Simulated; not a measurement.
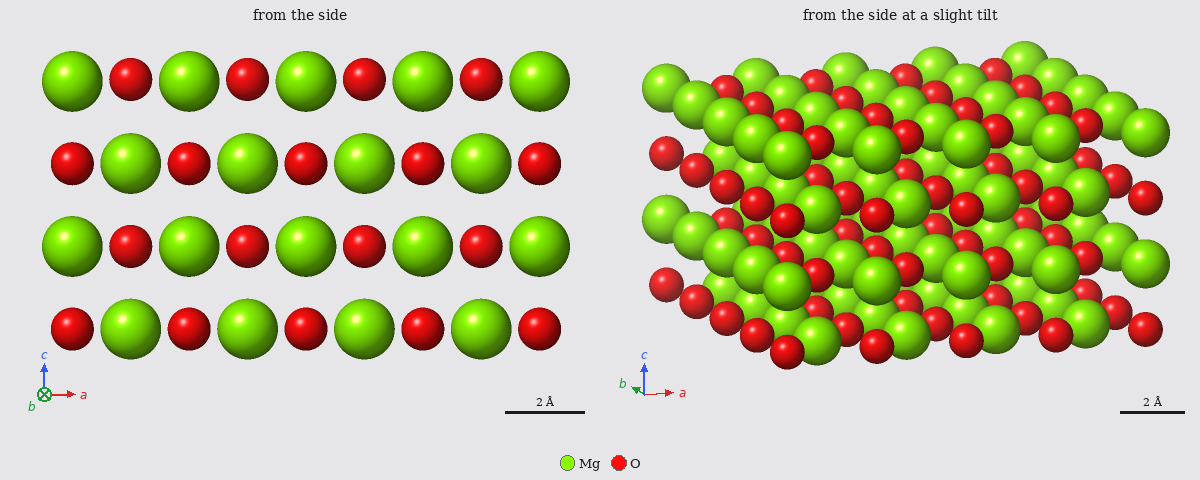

A spheres-only picture of a periodic slab, seen from the side and from the side at a slight tilt. The surface normal points up in side views; the vacuum is left out. 2×2 cells are drawn in the plane, with atoms at the edges repeated.

The cell holds 16 Mg, 16 O. The slab was cut from bulk MgO (Fm-3m).

### Give the termination of both faces.

The top face ends in Mg and O, the bottom face in Mg and O. The two faces are alike.

### How thick is it?

About 6 Å from the lowest to the highest atom.

### What is the order of the atomic planes, starting from the top?

Four planes: MgO / MgO / MgO / MgO.

### What is the orientation of the surface?

(1 0 0).

Results below were computed with DFT PBE+D3(BJ), scalar-relativistic, plane waves, PAW; the settings were a 420 eV plane-wave basis, a 5×5×1 mesh of k-points, Gaussian smearing of 0.05 eV, no spin polarisation.

### What band alignment to vacuum does the top face give?

The valence edge lies 5.27 eV below it (ionisation potential) and the conduction edge 1.90 eV (electron affinity). These are Kohn-Sham band edges, only estimates of the true removal and addition energies, and on cut faces they can belong to dangling-bond states in place of the bulk bands.

The cell started as a structure based on an entry of the Crystallography Open Database, from which, or from its relaxed cell, a slab was cut. The atoms were relaxed in a fixed cell with DFT PBE+D3(BJ), scalar-relativistic, plane waves, PAW, but for 16 held in place.

Timing: a run of the PBE+D3(BJ) relaxation behind this (32 atoms in its input) needed 2.6 min (wall time) on 4 threads of Intel Xeon at 2.5 GHz (Skylake/Cascade Lake), with a peak memory of 2.6 GiB. Launch command: `dft run input.yaml --threads 4 --pin off --max-ram 10240MiB --backend cpu --events-out ev --progress --plain --runs-dir out`. The host was shared, and the program was a development build.
